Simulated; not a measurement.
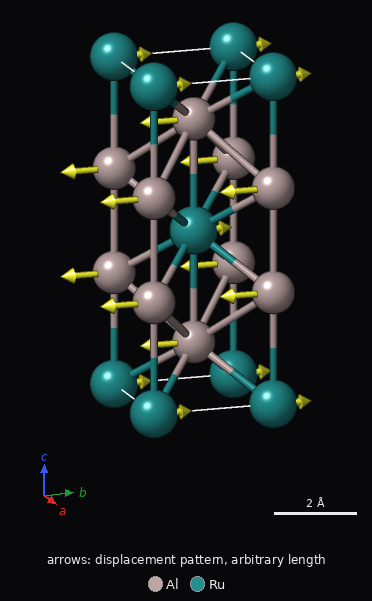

Lattice vibrations of crystalline Al₂Ru at 0.98 times its rest volume, space group I4/mmm (No. 139), at the zone centre. The optical levels lie at 266, 275 (×2), 345 (×2), 461 cm⁻¹. One mode is drawn. The yellow arrows are the displacements of the atoms (eigenvector over the root of the mass), of arbitrary overall length and sign. Style: ball-and-stick. Shown: the conventional cell (2 times the calculation's cell), slightly off an axis. Lengths and directions refer to the drawn axes.

Method: DFT LDA, scalar-relativistic, plane waves, PAW. Settings: plane-wave cutoff 420 eV; k-point mesh 18 × 18 × 18; occupations fermi dirac; smearing width 0.15 eV; no spin polarisation.

The frequencies depend somewhat on the k-mesh and the smearing.

> To which level does it belong?

The level at 275 cm⁻¹. This is the E_u mode (doubly degenerate; one member of the set is drawn), optical level 2 of 4, counted from below, infrared-active by symmetry. The Al sublattice moves against the Ru sublattice, along b; the kinetic energy is shared as Al 65 %, Ru 35 %. In this calculation the crystal has no gap, so free carriers would screen its infrared response.

Run time: the LDA phonon run behind this needed 88 s of wall time on one thread of AMD EPYC 9R45 (Zen 5), with a peak memory of 1.7 GiB. Command: `dft run input.yaml --threads 1 --pin off --max-ram 3072MiB --backend cpu --events-out ev --progress --plain --runs-dir out`. The host was shared, and the program was a development build.
